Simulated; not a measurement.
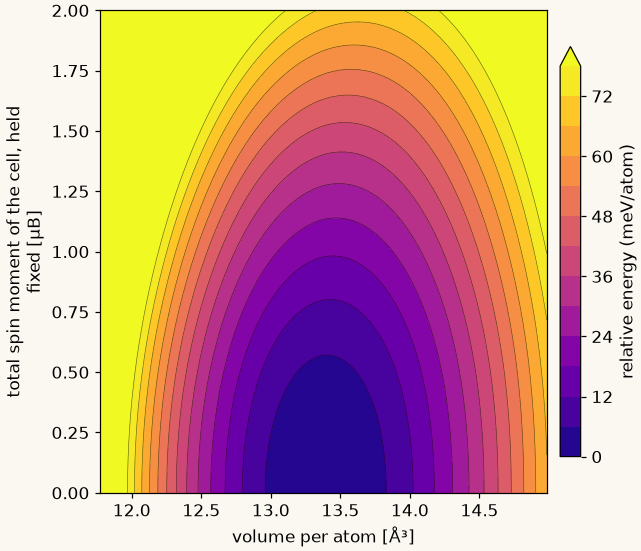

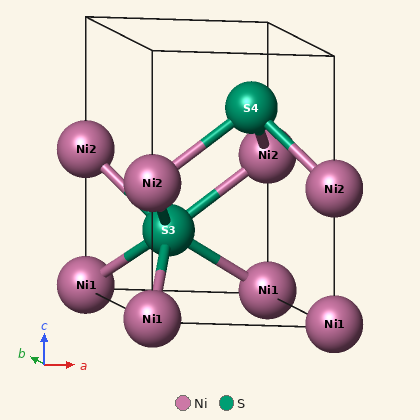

Energy landscape of NiS (P6_3/mmc, No. 194; 4 atoms in the cell). 
- The energy is mapped over volume and a fixed ferromagnetic moment.
- First axis: volume per atom. Second axis: total spin moment of the cell, held fixed.
- Nothing is relaxed (shape and fractional coordinates fixed).
- Grid: 7 × 9 points.
- Points are written as (first, second).
- Energies: meV/atom, counted from the lowest grid point.
- The moment is held fixed and parallel; antiferromagnetic orders weren't tried.
- Computed with an electronic-structure code, DFT PBE, scalar-relativistic, plane waves, PAW. Settings: cutoff 520 eV, k-mesh 15×15×8 in the order of the run's cell vectors, gaussian smearing 0.15 eV.

The picture shows filled contours, one colour for all values above the top of the scale. Between grid points the surface is interpolated. The second picture is the structure at the lowest point.

**Where are the wells?**

The lowest grid point is at (13.38 Å³, 0.00 μB). It lies on the edge of the map, which is a mirror line here (the non-magnetic state). The highest grid point, (11.77 Å³, 2.00 μB), lies 204 meV/atom above the lowest.

The values on the grid:

```tsv
second ↓, first →	11.77	12.31	12.84	13.38	13.91	14.45	14.98
2.00	204	132	90	71	71	87	114
1.75	181	112	72	55	57	74	103
1.50	162	94	56	41	45	63	93
1.25	145	79	43	29	34	54	85
1.00	131	67	31	19	25	46	78
0.75	120	56	22	11	18	39	73
0.50	112	49	15	5	12	35	69
0.25	107	44	11	1	9	32	66
0.00	105	43	10	0	8	31	66
```

Time for the 63 points that were run: 14 min on 4 threads of Arm Neoverse V1, with other jobs on the host.
